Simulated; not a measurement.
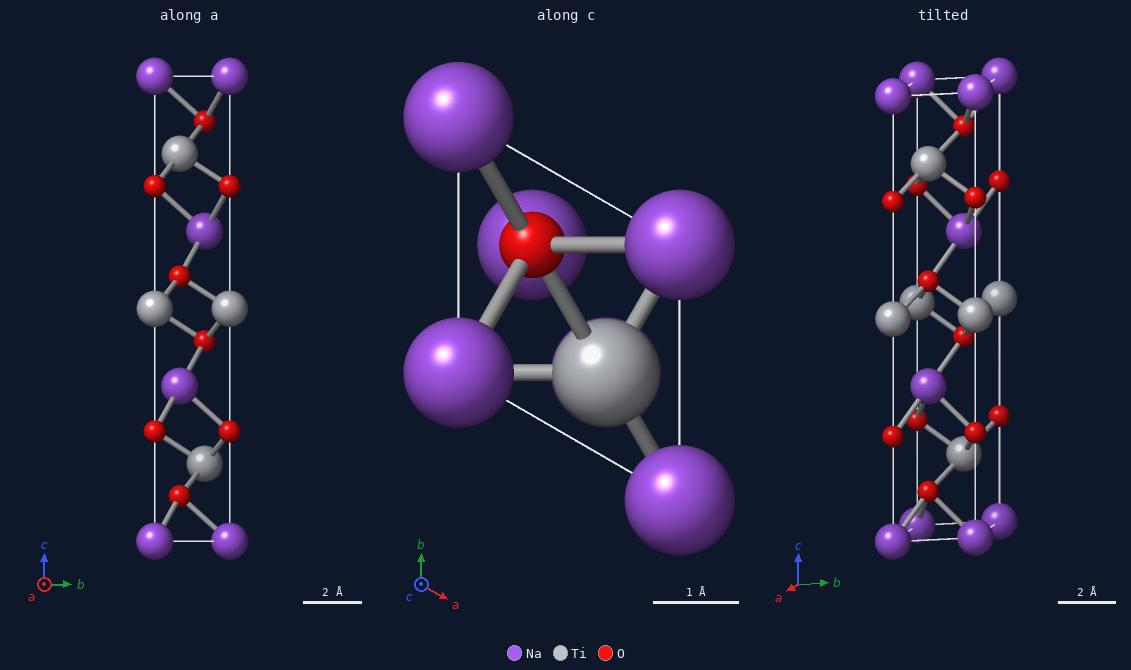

We look at a ball-and-stick model of the crystal along the a axis, along the c axis and slightly off an axis. The lines enclose the conventional unit cell; boundary atoms appear with their images.

Bonding distances used: Na–O up to 2.96 Å, O–Ti up to 2.61 Å (cut-off distances).

Question: Work out the formula from the picture.

Answer: NaTiO₂. The cell holds 3 Na, 3 Ti, 6 O, counting shared atoms by their share.

Question: To which lattice type does it belong?

Answer: Rhombohedral (trigonal R) lattice; the crystal system is trigonal.

Question: Space group?

Answer: R-3m (No. 166), with Na on 3a, Ti on 3b and O on 6c.

Question: Identify the structure type.

Answer: Α-NaFeO₂ type.

Question: Describe the bonded network.

Answer: With all bonds counted the structure is a three-dimensional framework. Leaving out the bonds to Na, what remains is TiO2 layers parallel to (001).

It derives from a structure listed in the Materials Project. Earlier steps of the study may have refined or changed the cell and positions. A calculation with the program used it as input.

At this level of theory the cell isn't at rest (stretched, at -10 GPa), so its distances can differ from those at equilibrium, the more so the softer the solid.

The run behind this (4 atoms in its input) needed 12 s (wall time) on 2 threads of Arm Neoverse V1, with a peak memory of 0.44 GiB. The command was `dft run input.yaml --threads 2 --pin off --max-ram 6144MiB --backend cpu --events-out ev --progress --plain --runs-dir out`. The host was shared with other jobs. The program was a development build.
